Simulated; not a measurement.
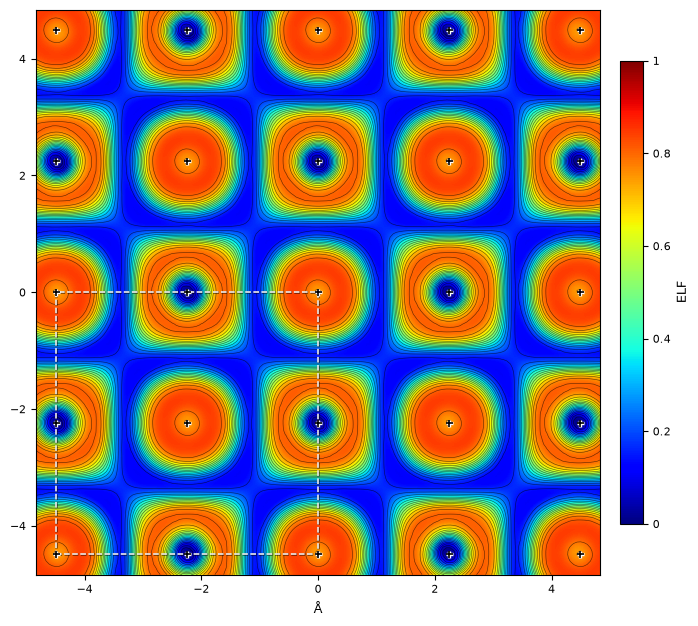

The ELF on a plane through atoms (crosses mark nuclei in the plane).

The calculation used DFT, PBE, PAW with the program's default frozen-core files, scalar-relativistic.

Candidates:
A. CdTe, a = 4.66 Å, b = 4.66 Å, c = 10.57 Å, α = 90.00°, β = 90.00°, γ = 120.00°. Space group P3₁21; a structure from a database of computed crystals, not necessarily the ambient phase.
B. HfN, a = 4.49 Å, b = 4.49 Å, c = 4.49 Å, α = 90.00°, β = 90.00°, γ = 90.00°. Space group Fm-3m; computed pressure about 11 GPa in this cell; computed without spin polarisation.
C. Ta, a = 4.22 Å, b = 4.22 Å, c = 4.22 Å, α = 90.00°, β = 90.00°, γ = 90.00°. Space group Fm-3m; computed without spin polarisation.

### Which system is this?

Candidate B: HfN on the (010) plane of the conventional cell, which holds Hf and N. Hf–N (2.24 Å): the ELF peaks at about 0.80 in the valence shell of N, 0.6 Å from its nucleus, and drops to about 0.15 between the two atoms; no shared electron pair shows on this line. Hf–Hf (3.17 Å): the ELF is about 0.15 at the midpoint: no shared electron pair shows on this line.

Time and hardware: 3 timed runs behind this took 2.4 to 15 s of wall time each, on 1 to 2 threads of Intel Xeon 6975P-C (Granite Rapids). Launch command of the longest: `dft run input.yaml --threads 2 --pin off --max-ram 6144MiB --backend cpu --events-out ev --progress --plain --runs-dir out`. The hosts were shared, so the times are rough. The program was a development build.
